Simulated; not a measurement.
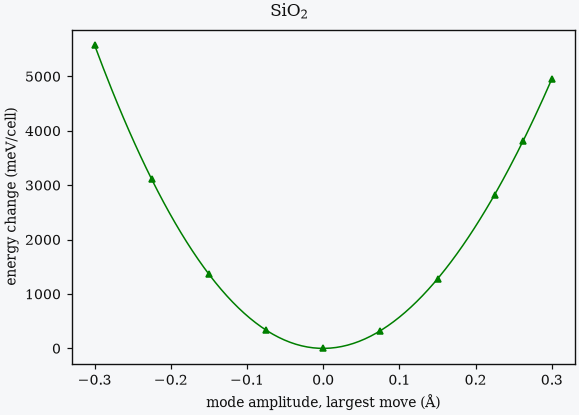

The plot gives the computed energy change against mode amplitude for SiO₂, space group P3_221 (No. 154).

The given structure:
```xyz
9
Lattice="4.9153 0.0000 0.0000 -2.4576 4.2568 0.0000 0.0000 0.0000 5.4221" Properties=species:S:1:pos:R:3 pbc="T T T"
Si    2.2911    0.0000    3.6147
Si   -1.1456    1.9842    1.8074
Si    1.3121    2.2726    0.0000
O     0.3387    1.7459    1.1941
O     0.7763    3.6771    4.8088
O    -1.1150    3.0905    3.0015
O     1.3426    1.1663    4.2280
O     2.7964    2.5109    0.6133
O     3.2339    0.5796    2.4206
```

Displacement pattern for amplitude 1 (x, y, z for each atom, in the order of the cell):
```
atom      x      y      z
 Si1  -0.05  -0.35  -0.94
 Si2  -0.13   0.10   0.18
 Si3   0.29  -0.05   0.76
  O4  -0.50   0.06   0.03
  O5   0.11   0.43   0.24
  O6   0.12  -0.28  -0.27
  O7  -0.36  -0.03  -0.28
  O8   0.34  -0.16   0.21
  O9   0.10   0.51   0.08
```

Computed with an electronic-structure code: a normal mode of the cell frozen into a crystal at growing amplitude, by plane-wave density functional theory with PAW datasets, free energies less that of the undisturbed cell, pressure positive in compression; scalar-relativistic. Level: PBE with D3(BJ), no spin polarisation.

```
       setting                   value
   wave cutoff                  420 eV
        k mesh                   6×6×4
   occupations                Gaussian
smearing width                 0.05 eV
       k shift  (0, 0, 0) (mesh steps)
         start                 relaxed
```

From this curve and the settings, what does the calculation give for the force along the mode, pressure and gap on the k mesh at the same points?

The force along the mode falls from 37.8 eV/Å at mode amplitude −0.3000 Å to −32.1 eV/Å at 0.3000 Å, and changes sign near 0.000 Å. The pressure goes from 12.5 GPa at mode amplitude −0.3000 Å to 11.7 GPa at 0.3000 Å, not monotonically, with a low of 0.0 GPa at 0.0000 Å. The gap on the k mesh stays open and runs from 4.060 eV at mode amplitude −0.3000 Å to 3.488 eV at 0.3000 Å, with its largest value, 5.834 eV, at 0.0000 Å.

| mode amplitude, largest move (Å) | force along the mode (eV/Å) | pressure (GPa) | gap on the k mesh (eV) |
| --- | --- | --- | --- |
| −0.3000 | 37.8 | 12.5 | 4.060 |
| −0.2250 | 28.1 | 7.0 | 4.671 |
| −0.1500 | 18.4 | 3.1 | 5.211 |
| −0.0750 | 9.0 | 0.8 | 5.635 |
| 0.0000 | 0.0 | 0.0 | 5.834 |
| 0.0750 | −8.6 | 0.7 | 5.541 |
| 0.1500 | −16.7 | 3.0 | 4.944 |
| 0.2250 | −24.5 | 6.6 | 4.244 |
| 0.2625 | −28.3 | 9.0 | 3.871 |
| 0.3000 | −32.1 | 11.7 | 3.488 |

Timing: 10 of the runs behind this (PBE+D3(BJ) single point; inputs of 9 atoms) took 2.5 to 6.2 s of wall time each (median 5.6 s), on 2 threads of Intel Xeon 6975P-C (Granite Rapids). Launch command: `dft run input.yaml --threads 2 --pin off --max-ram 5120MiB --backend cpu --events-out ev --progress --plain --runs-dir out`. The hosts were shared, and the program was a development build.
